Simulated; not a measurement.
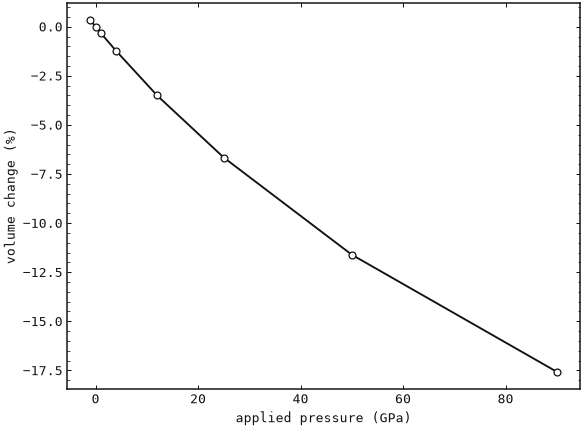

The figure shows the volume change against applied pressure.

How it was computed, with an electronic-structure code: volume, enthalpy and cell of a crystal along a series of hydrostatic pressures at zero temperature, keeping its symmetry; changes are against the given cell; the k mesh follows the cell and the gap; plane waves with PAW datasets, Γ-centred k mesh; energies extrapolated to zero smearing. Level: PBEsol, no spin polarisation.

For which of these solids was it computed?
A. P₂W, Cmc2_1 (No. 36), 14.5 Å³/atom
B. Cr₂B, I4/mcm (No. 140), 9.1 Å³/atom
C. CdAu, Pm-3m (No. 221), 18.3 Å³/atom

B, Cr₂B: volume change from −17.57 % to 0.32 %. The others give: P₂W, volume change from −18.47 % to 1.55 %; CdAu, volume change from −17.88 % to 1.83 %.

For Cr₂B, limits of the calculation: far from the equilibrium volume; no spin polarisation, a magnetic state may lie lower.

For P₂W, limits of the calculation: far from the equilibrium volume.

Run times: 22 timed runs behind this (inputs of 2 to 6 atoms) took 14 s to 6.3 min of wall time each (median 70 s), on 1 to 2 threads of various Arm Neoverse and Intel Xeon processors. The hosts were shared, so the times are rough. The program was a development build.
